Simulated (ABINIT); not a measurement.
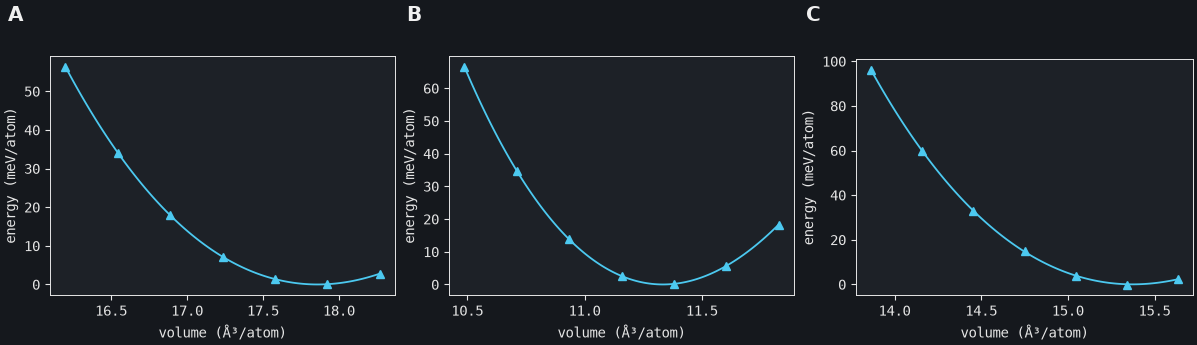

Each panel shows the energy against volume for one of these solids: NbC, Fm-3m (No. 225); Pd, Fm-3m (No. 225); ScS, Fm-3m (No. 225).

Calculation (ABINIT 10.8.3): plane-wave DFT, no spin polarisation; energies at scaled volumes of the given cell, shape and fractions fixed, counted from the fit's minimum, third-order Birch-Murnaghan fit. Level: BP86.

**Match the panels to the solids.**

A is ScS (energy from 0.02 meV/atom to 56.32 meV/atom, V0 17.86 Å³/atom, B0 99 GPa); B is NbC (energy from 0.14 meV/atom to 66.53 meV/atom, V0 11.33 Å³/atom, B0 294 GPa); C is Pd (energy from −0.10 meV/atom to 96.13 meV/atom, V0 15.37 Å³/atom, B0 172 GPa).

For NbC, limits of the calculation: pressures at fixed basis lie under the slope of the energies.

For Pd, limits of the calculation: pressures at fixed basis lie under the slope of the energies.

For ScS, limits of the calculation: pressures at fixed basis lie under the slope of the energies.

Cost: 3 timed runs behind this (BP86 equation of state) needed 83 s to 2.8 min of wall time each, on one thread of Arm Neoverse V1 or Arm Neoverse V2. Launch command: `abinit run.abi > log 2>&1`. The hosts were shared with other jobs, which can slow a run.
